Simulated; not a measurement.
TiB: several calculations on one system

**1. Vibrations**

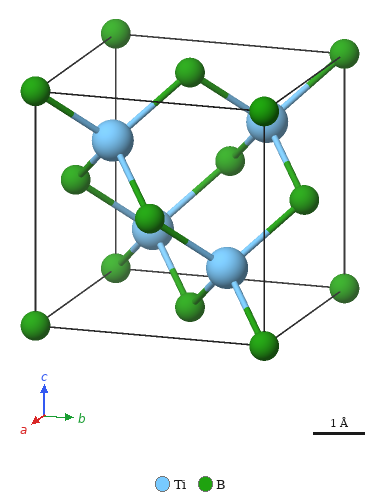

Lattice vibrations of solid TiB relaxed at 5 GPa, space group F-43m (No. 216), at the zone centre. Style: ball-and-stick. Shown: the conventional cell (4 times the calculation's cell), slightly off an axis. Lengths and directions refer to the drawn axes.

All numbers below come from an electronic-structure code, DFT LDA, scalar-relativistic, plane waves, PAW. Settings: plane-wave cutoff 420 eV; k-point mesh 16 × 16 × 16; occupations fermi dirac; smearing width 0.15 eV; target pressure 5 GPa; no spin polarisation.

The frequencies depend somewhat on the k-mesh and the smearing.

**Give the spectrum at this point.**

The calculation's cell holds 2 atoms, so there are 3 optical modes, in 1 level. The optical modes span T₂. No level is unstable.

```json
{"level": "1", "symmetry": "T₂", "frequency (cm⁻¹)": "573", "activity": "infrared- and Raman-active"}
```

In this calculation the crystal has no gap, so free carriers would screen its infrared response.

The modes drawn as arrows (one member of each degenerate set):

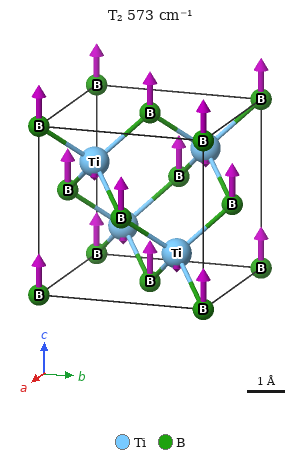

**2. Softest mode**

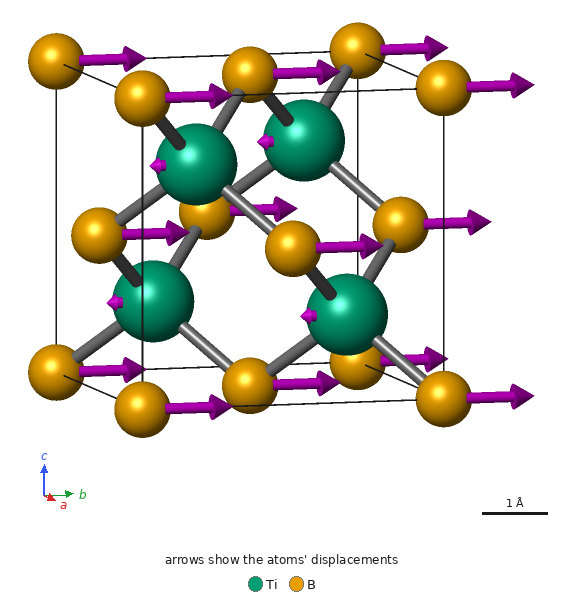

The lowest optical mode of crystalline TiB, space group F-43m (No. 216), at the zone centre. Displacements are drawn as purple arrows; their common scale and sign are arbitrary. A ball-and-stick model of the conventional cell (4 times the calculation's cell), seen slightly off an axis. Lengths and directions refer to the drawn axes.

Level of theory: DFT LDA, scalar-relativistic, plane waves, PAW. Set-up: plane-wave cutoff 420 eV; k-point mesh 16 × 16 × 16; occupations fermi dirac; smearing width 0.15 eV; no spin polarisation.

The frequencies depend somewhat on the k-mesh and the smearing.

Is the structure stable against all modes at this point?

Answer. Yes: this softest mode has a real frequency, and so have all others here. That speaks for this wave vector alone: the rest of the zone isn't judged here. This is the T₂ mode (triply degenerate; one member of the set is drawn) at 67.8 meV, the only optical level, infrared- and Raman-active by symmetry. The B sublattice moves against the Ti sublattice, along b; the kinetic energy is shared as B 82 %, Ti 18 %. In this calculation the crystal has no gap, so free carriers would screen its infrared response.

**3. Softest mode**

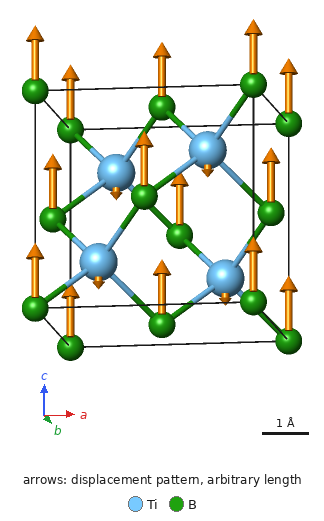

The lowest optical mode of solid TiB at 0.98 times its rest volume, space group F-43m (No. 216), at the zone centre. The orange arrows are the displacements of the atoms (eigenvector over the root of the mass), of arbitrary overall length and sign. Style: ball-and-stick. Shown: the conventional cell (4 times the calculation's cell), from a free direction. Lengths and directions refer to the drawn axes.

The calculation used DFT LDA, scalar-relativistic, plane waves, PAW. (plane-wave cutoff 420 eV; k-point mesh 16 × 16 × 16; occupations fermi dirac; smearing width 0.15 eV; no spin polarisation)

The frequencies depend somewhat on the k-mesh and the smearing.

**Is the structure stable against all modes at this point?**

Yes: this softest mode has a real frequency, and so have all others here. That speaks for this wave vector alone: the rest of the zone isn't judged here. This is the T₂ mode (triply degenerate; one member of the set is drawn) at 560 cm⁻¹, the only optical level, infrared- and Raman-active by symmetry. The B sublattice moves against the Ti sublattice, along c; the kinetic energy is shared as B 82 %, Ti 18 %. In this calculation the crystal has no gap, so free carriers would screen its infrared response.

Run times: 3 timed runs behind this (LDA phonon) needed 30 to 35 s of wall time each, on one thread of Arm Neoverse V1 or Arm Neoverse V2. Launch command: `dft run input.yaml --threads 1 --pin off --max-ram 3072MiB --backend cpu --events-out ev --progress --plain --runs-dir out`. The hosts were shared, and the program was a development build.
